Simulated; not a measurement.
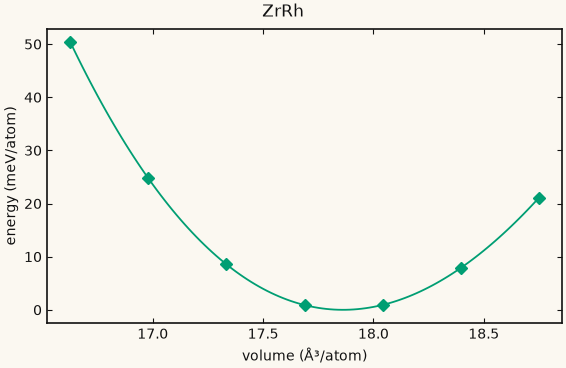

Plotted: energy against volume for ZrRh, space group Pm-3m (No. 221).

Starting cell:
```cif
data_structure
_symmetry_space_group_name_H-M 'P 1'
_symmetry_Int_Tables_number 1
_cell_length_a 3.2827
_cell_length_b 3.2827
_cell_length_c 3.2827
_cell_angle_alpha 90.000
_cell_angle_beta 90.000
_cell_angle_gamma 90.000
_cell_volume 35.38
loop_
_atom_site_label
_atom_site_type_symbol
_atom_site_fract_x
_atom_site_fract_y
_atom_site_fract_z
_atom_site_occupancy
Rh1 Rh 0.00000 0.00000 0.00000 1
Zr1 Zr 0.50000 0.50000 0.50000 1
```

Calculation: plane-wave DFT, no spin polarisation; energies at scaled volumes of the given cell, shape and fractions fixed, counted from the fit's minimum, third-order Birch-Murnaghan fit. Level: PBE.

- k mesh: 8×8×8
- occupations: Fermi–Dirac
- smearing width: 0.05 eV
- potentials: built-in PAW
- wave cutoff: 420 eV
- density cutoff: 1680 eV

This calculation gives: equilibrium volume 17.86 Å³/atom and bulk modulus 167 GPa.

Now Zr is replaced by Ti on all its sites, which gives TiRh in the same structure. The second calculation uses k mesh 9×9×9. What happens?

The equilibrium volume falls from 17.86 to 15.04 Å³/atom (−16 %) and the bulk modulus rises from 167 to 188 GPa (+13 %).

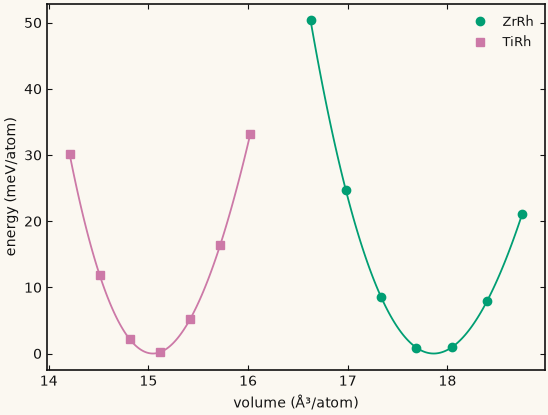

The two results together.

V0 and the bulk modulus come from third-order Birch–Murnaghan fits.

Time and hardware: of two timed runs behind this (PBE equation of state; inputs of 2 atoms), the shorter needed 4.5 s of wall time and the longer 6.1 s, on 2 threads of Arm Neoverse V2. The hosts were shared, so the times are rough. The program was a development build.
